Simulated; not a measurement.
System: TiNi, space group Pm-3m (No. 221).

Structure:
```xyz
2
Lattice="2.9881 0.0000 0.0000 0.0000 2.9881 0.0000 0.0000 0.0000 2.9881" Properties=species:S:1:pos:R:3 pbc="T T T"
Ni    0.0000    0.0000    0.0000
Ti    1.4940    1.4940    1.4940
```

Method: plane-wave DFT, collinear spins; energies at scaled volumes of the given cell, shape and fractions fixed, counted from the fit's minimum, third-order Birch-Murnaghan fit. Level: HSE06, collinear spin.

k mesh 6×6×6; occupations Fermi–Dirac; smearing width 0.05 eV; potentials built-in PAW; wave cutoff 420 eV; density cutoff 1680 eV.

What does the calculation give for the energy and pressure against volume? The volume takes the values 12.54, 12.81, 13.07, 13.34, 13.61, 13.87, 14.14 Å³/atom.

A third-order Birch–Murnaghan fit gives V0 = 13.83 Å³/atom, B0 = 157 GPa and B′ = 3.9. The energy is 68.94 meV/atom at volume 12.54 Å³/atom and 3.32 meV/atom at 14.14 Å³/atom; the lowest computed point is at volume 13.87 Å³/atom (0.09 meV/atom). The pressure falls from 18.56 GPa at volume 12.54 Å³/atom to −3.34 GPa at 14.14 Å³/atom, and changes sign near 13.83 Å³/atom.

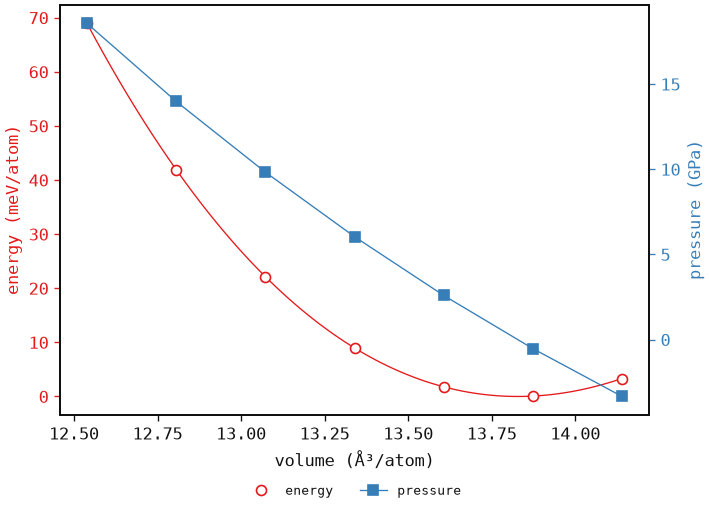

Note: coarse k mesh; state may lie high.

Cost: a run of the HSE06 equation of state behind this (2 atoms in its input) needed 7.5 min of wall time on 2 threads of AMD EPYC 7R13 (Zen 3). The host was shared with other jobs. The program was a development build.
